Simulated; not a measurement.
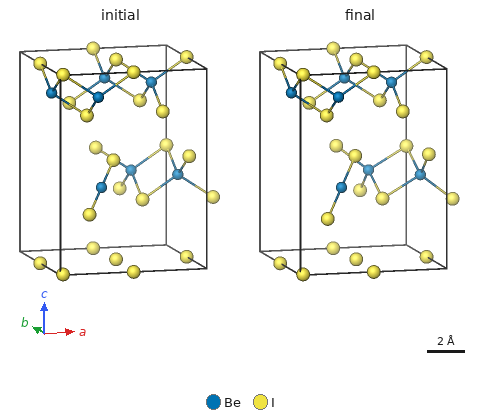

The structure of a defect cell of composition Be₇I₁₆ (cell charge −2) (started half-way along a vacancy jump, in the symmetry of that start) before (left) and after (right) a relaxation, at one scale.

Style: ball-and-stick. Shown: the cell of the calculation (origin shifted), slightly off an axis.

The calculation used DFT PBE+D3(BJ), scalar-relativistic, plane waves, PAW.

The input:
```yaml
crystal:
  lattice:
    - [-5.9578656076, 0.0, 5.9614246435]
    - [-5.9578656076, 0.0, -5.9614246435]
    - [0.0, -11.2307556299, 0.0]
  atoms:
    - { symbol: Be, position: [0.625, 0.375, 0.0] }
    - { symbol: Be, position: [0.625, 0.875, 0.5] }
    - { symbol: Be, position: [0.125, 0.875, 1.0] }
    - { symbol: Be, position: [0.375, 0.125, 0.5] }
    - { symbol: Be, position: [0.875, 0.125, 0.0] }
    - { symbol: Be, position: [1.0, 0.5, 0.5] }
    - { symbol: Be, position: [0.375, 0.625, 1.0] }
    - { symbol: I, position: [0.8873426102, 0.3873426102, 0.3807113261] }
    - { symbol: I, position: [0.3873426102, 0.3873426102, 0.8807113261] }
    - { symbol: I, position: [0.3873426102, 0.8873426102, 0.3807113261] }
    - { symbol: I, position: [0.8873426102, 0.8873426102, 0.8807113261] }
    - { symbol: I, position: [0.1126573898, 0.1126573898, 0.1192886739] }
    - { symbol: I, position: [0.6126573898, 0.1126573898, 0.6192886739] }
    - { symbol: I, position: [0.6126573898, 0.6126573898, 0.1192886739] }
    - { symbol: I, position: [0.1126573898, 0.6126573898, 0.6192886739] }
    - { symbol: I, position: [0.1373426102, 0.1373426102, 0.6192886739] }
    - { symbol: I, position: [0.6373426102, 0.1373426102, 0.1192886739] }
    - { symbol: I, position: [0.6373426102, 0.6373426102, 0.6192886739] }
    - { symbol: I, position: [0.1373426102, 0.6373426102, 0.1192886739] }
    - { symbol: I, position: [0.8626573898, 0.3626573898, 0.8807113261] }
    - { symbol: I, position: [0.3626573898, 0.3626573898, 0.3807113261] }
    - { symbol: I, position: [0.3626573898, 0.8626573898, 0.8807113261] }
    - { symbol: I, position: [0.8626573898, 0.8626573898, 0.3807113261] }
total_charge: -2
basis:
  ecutwfc: 420
kpoints:
  mp_grid: { grid: [2, 2, 2] }
hamiltonian:
  xc: pbe
  dispersion: d3bj
scf:
  occupations: { method: gaussian, width: 0.05 }
output:
  forces: true
  stress: true
  eigenvalues: true
  write_density: true
  write_potential: true
  elf: true
  volumetric_format: npy
relax:
  adjacent_minimum: "off"
  f_tol: 0.02
  max_steps: 60
  escape_saddle: false
```

Run as
```bash
dft run input.yaml --threads 4 --pin off --max-ram 9216MiB --backend cpu --events-out ev --progress --plain --runs-dir out
```

Q: What changed between the two?

A: After 4 geometry steps the energy has fallen by 1.736 eV per cell of the calculation. The largest force component goes from 4.4 to 0.011 eV/Å. The largest moves, 0.29 Å, are those of I8 and I15. I15 goes along [1 1 1]. By element the largest moves are I 0.29 Å, Be 0.16 Å. The lattice vectors keep their values. Among the contacts that change: Be6–I15 1.897 → 2.191 Å, Be2–I10 2.412 → 2.487 Å, Be2–I18 2.412 → 2.356 Å, Be1–I9 2.412 → 2.401 Å. Bond angles that change, for instance: I16–Be4–I21 103.7° → 113.0°, Be2–I10–Be4 76.3° → 83.2°, I10–Be4–I13 103.7° → 96.8°.

Limits of the set-up: the periodic images lie only 8.4 Å apart, so the values are limited by the cell's size; the cell is charged, on a uniform background, and energies carry no finite-size correction.

The PBE+D3(BJ) relaxation behind this (23 atoms in its input) needed 58 s of wall time on 4 threads of Intel Xeon Platinum 8375C (Ice Lake), with a peak memory of 3 GiB. The host was shared, and the program was a development build.
